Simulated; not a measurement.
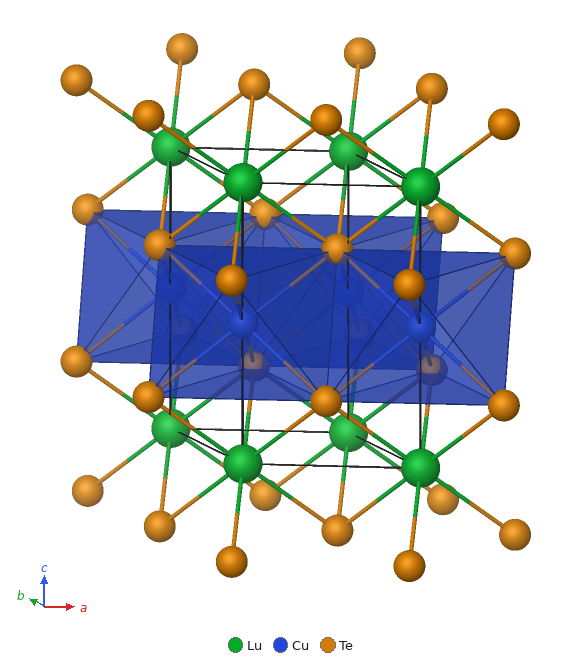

We look at a polyhedral model of the crystal slightly off an axis. The lines enclose the conventional unit cell; boundary atoms appear with their images. Some neighbours outside the box are added.

LuCuTe2, space group P-3m1 (No. 164), a = 4.193 Å, b = 4.193 Å, c = 6.760 Å, α = 90.00°, β = 90.00°, γ = 120.00°. The structure comes from a structure listed in the Materials Project. The cell was then strained or its atoms displaced on purpose. An electronic-structure calculation with the program was run on it.

This one geometry was computed with an electronic-structure code (DFT, plane waves, PAW) at three levels of theory: PBE, r2SCAN and HSE06. It was relaxed with r2SCAN and then strained.

**How does the band gap change with the level of theory?**

PBE: a gap of 0.25 eV, indirect; r2SCAN: a gap of 0.52 eV, indirect; HSE06: a gap of 0.99 eV, indirect.

**Collect the results in a table.**

| level | cutoff (eV) | k-mesh of the run's cell | gap (eV) | pressure (GPa) |
| --- | --- | --- | --- | --- |
| PBE | 420 | 12×12×4 | 0.25 | -0.5 |
| r2SCAN | 500 | 12×12×4 | 0.52 | -1.2 |
| HSE06 | 420 | 6×6×4 | 0.99 | -0.2 |

Gaps are taken on the k-mesh, the band path or extra points of each run.

Wall times with 4 atoms in the input: PBE single point, 14 s; r2SCAN single point, 30 s; HSE06 single point, 4.9 min. They ran on 4 threads of Arm Neoverse N1. The times give a sense of scale, and aren't a controlled comparison. The hosts were shared with other jobs. The program was a development build.
